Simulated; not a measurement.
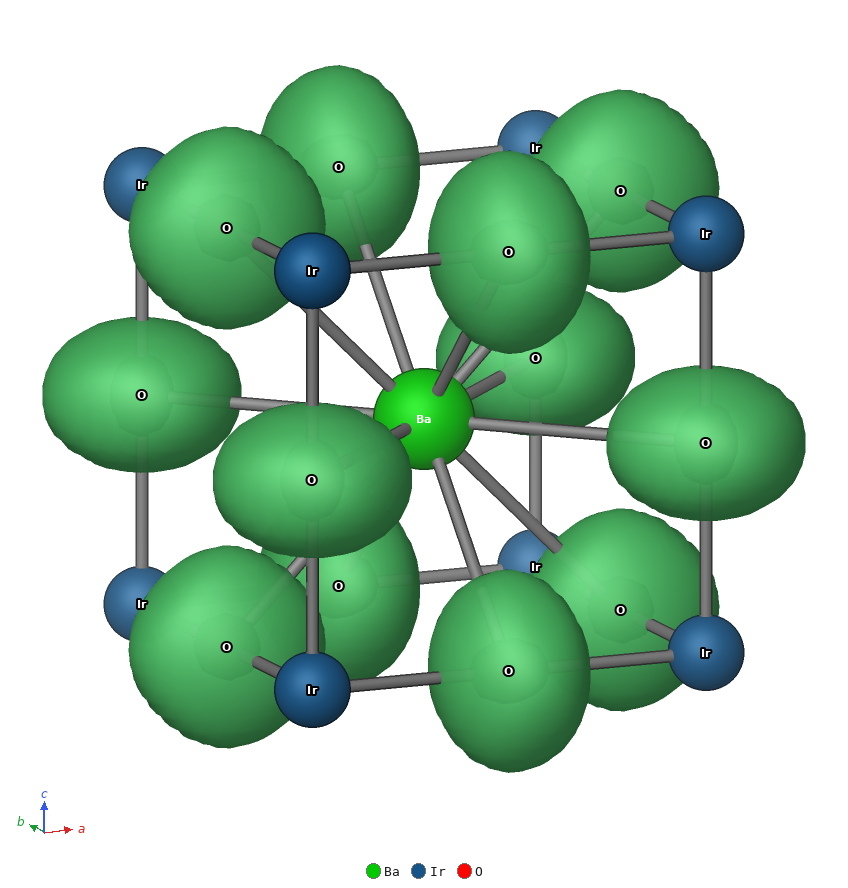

Figure 1: BaIrO$_{3}$. Isosurface of the electron localisation function at 0.65 (green), seen slightly off an axis. Core shells and regions of very low density are left out. Sticks mark near contacts.

Space group Pm-3m; computed without spin polarisation.

The calculation used DFT PBE, scalar-relativistic, plane waves, PAW.

Core electrons are frozen (PAW), and the valence fields are smoothed inside the atomic spheres.

Question: Describe the localisation domains.

Answer: The surface consists of three regions wrapped around O (the valence shell of each), counted in one cell of 5 atoms. Regions shared between cells count once.

Values along some short contacts:
Ir–O (2.03 Å): the ELF peaks at about 0.75 in the valence shell of O, 0.6 Å from its nucleus, and is about 0.15 at the midpoint; no localised pair shows between them. Ba–O (2.87 Å): the ELF is about 0.10 at the midpoint (no localised pair shows between them).

Timing: the PBE cell relaxation behind this (5 atoms in its input) needed 18 s on one thread of Arm Neoverse V1, with a peak memory of 0.38 GiB. The host was shared, and the program was a development build.
